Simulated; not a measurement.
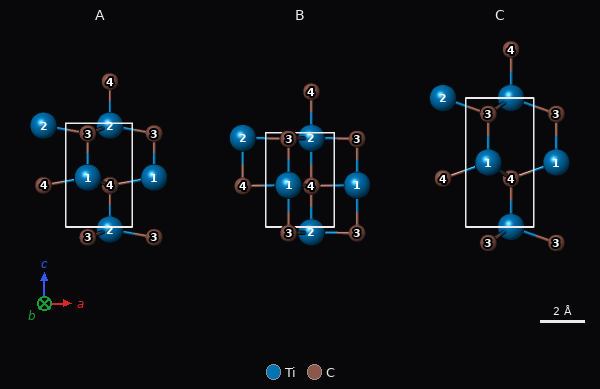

3 geometries from one relaxation of solid TiC (a generated structure, set up in P6_3mc) (coarse preliminary run), in shuffled order. The picture is a ball-and-stick view of the cell of the calculation, seen along the b axis.

Case: Si → Ti on all its sites, cell and atoms relaxed.

The calculation used DFT r2SCAN, scalar-relativistic, plane waves, PAW. (plane-wave cutoff 500 eV; k-point mesh 6 × 6 × 4; occupations gaussian; smearing width 0.1 eV; no spin polarisation; cell and atoms relaxed; force threshold 0.05 eV/Å; at most 60 steps)

Put them in the order of the run, from the start to the converged end.

Answer. C, A, B. They are steps 0, 4, 14, at +631 meV per atom, +152 meV per atom relative to the last. After 11 accepted moves (14 points after the start) the energy has fallen by 631 meV per atom. The largest force component goes from 0.3 to 0.0021 eV/Å. Pressure: −25.64 GPa at the start and −0.07 GPa at the end. The line search rejected the trial steps at points 7, 9 of the run, counted from 0. At 1 point the geometry stayed and the basis and grid were re-selected for the new cell (energy shift of 1.1 meV per atom at most each time). The largest moves relative to the cell, 0.25 Å, are those of Ti1, Ti2, C3 and C4. C4 goes along +c. Largest moves by element: C 0.25 Å, Ti 0.25 Å. Cell: a = b 3.574 → 3.604 Å (+0.8 %), c 5.867 → 4.293 Å (−26.8 %). Volume −25.6 %. Near-neighbour distances that change, for instance: Ti1–C3 3.662 → 2.189 Å, Ti1–Ti2 3.587 → 2.989 Å, Ti1–C4 2.188 → 2.081 Å, Ti1–C3 (another image) 2.205 → 2.104 Å. New bonds form: Ti1–C3 (3.66 → 2.19 Å), Ti2–C4 (3.66 → 2.19 Å). Among the angles between lasting bonds that change: C3–Ti1–C4 109.5° → 91.2°, Ti1–C3–Ti2 109.5° → 91.2°, C4–Ti1–C4 109.5° → 120.0°. The space group stays P6_3mc (No. 186).

The r2SCAN cell relaxation behind this (4 atoms in its input) took 2.1 min of wall time on one thread of Arm Neoverse V1, with a peak memory of 0.49 GiB. Command: `dft run input.yaml --threads 1 --pin off --max-ram 2560MiB --backend cpu --events-out ev --progress --plain --runs-dir out`. The host was shared, so the time is rough. The program was a development build.
